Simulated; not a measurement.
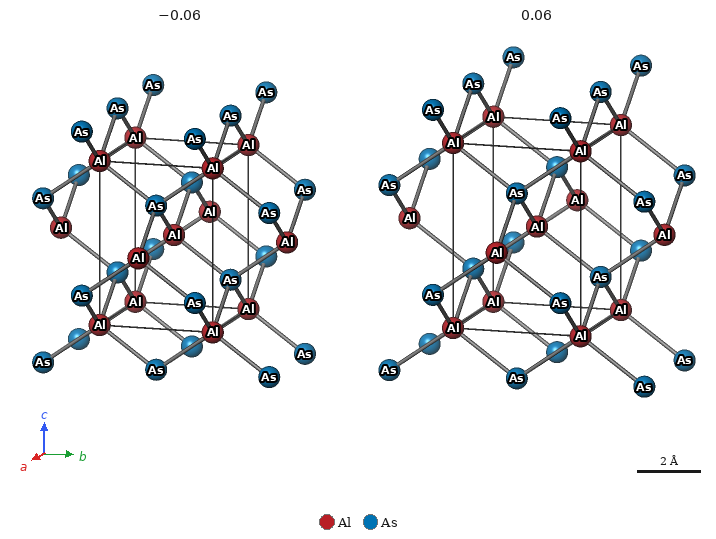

Solid AlAs (set up in F-43m), under equal strain along all axes (cell held, atoms fixed by symmetry), with energies (extrapolated to zero smearing) counted from the relaxed crystal, which is the row at zero; the cubic crystal is set up in a tetragonal cell with a = a(cubic)/√2 and c = a(cubic). The picture shows the first and the last member. A ball-and-stick model of the cell of the calculation, seen slightly off an axis.

Computed with an electronic-structure code: DFT PBEsol, scalar-relativistic, plane waves, PAW. Settings: plane-wave cutoff 420 eV; k-point mesh 8 × 8 × 6; occupations gaussian; smearing width 0.02 eV; no spin polarisation.

| strain | energy (meV/atom) | a (Å) | c (Å) | band gap (eV) |
| --- | --- | --- | --- | --- |
| −0.06 | 202.02 | 3.773 | 5.335 | 0.98 |
| −0.04 | 83.72 | 3.853 | 5.449 | 1.11 |
| −0.02 | ? | ? | ? | ? |
| 0.0 | 0.00 | 4.013 | 5.676 | 1.34 |
| 0.02 | 17.70 | 4.094 | 5.789 | 1.44 |
| 0.04 | 65.74 | 4.174 | 5.903 | 1.03 |
| 0.06 | 138.30 | 4.254 | 6.016 | 0.63 |

### Estimate the missing row from the others, and compare with the calculation.

A parabola through three neighbouring rows (−0.06, −0.04, 0.0) gives, with Lagrange weights, (−0.3333)(202.02) + (1.0000)(83.72) + (0.3333)(0.00) = 16.39 meV/atom. The calculation gives 19.40 meV/atom (a = 3.933 Å, c = 5.562 Å). The estimate is 3.01 meV/atom too low. For the gap a parabola through the rows −0.06, −0.04, 0.0 gives 1.23 eV, and the calculation 1.24 eV (semilocal gaps, lower than measured ones as a rule). From the first member to the last: Al–As 2.310 → 2.605 Å.

The whole series:

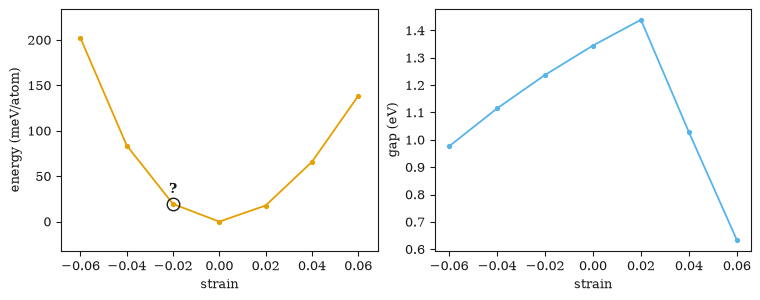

Cost: 7 of the runs behind this (PBEsol single point; inputs of 4 atoms) took 9.4 to 17 s of wall time each (median 11 s), on one thread of Arm Neoverse V1. Launch command: `dft run input.yaml --threads 1 --pin off --max-ram 2560MiB --backend cpu --events-out ev --progress --plain --runs-dir out`. The hosts were shared with other jobs. The program was a development build.
